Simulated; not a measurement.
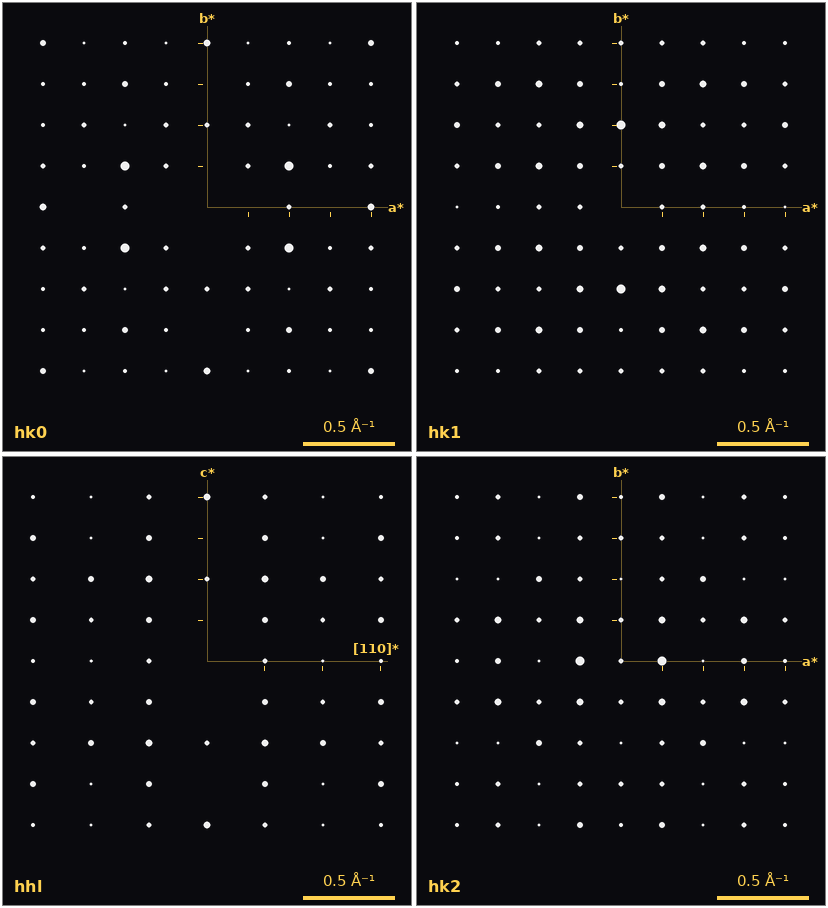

Four undistorted layers of reciprocal space, calculated for a single crystal (X-rays, kinematic |F|², B = 0.5 Å²). Tick marks count the reciprocal lattice steps of the conventional cell along each axis.

The compound is CoSi. Structure: the input geometry of an electronic-structure calculation (not necessarily at equilibrium).

Question: What cell do the layers give?

Answer: a* = 0.225, b* = 0.225, c* = 0.225 Å⁻¹; the cell is cubic with a = 4.44 Å.

Question: Which reflection conditions do the layers show?

Answer: Reflections are present only under these conditions. hkl: no condition; hk0: no condition; hhl: no condition; h00: h = 2n. The lattice is primitive (P).

Question: Which space groups fit?

Answer: The intensities have Laue symmetry m-3 (the hk0 layer shows 2mm, hk1 shows 2mm). With these conditions only P2_13 (No. 198) fits.

Time and hardware: the calculation behind this (8 atoms in its input) took 9.2 s (wall time) on 2 threads of Arm Neoverse V2, with a peak memory of 0.38 GiB. The host was shared, so the time is rough. The program was a development build.
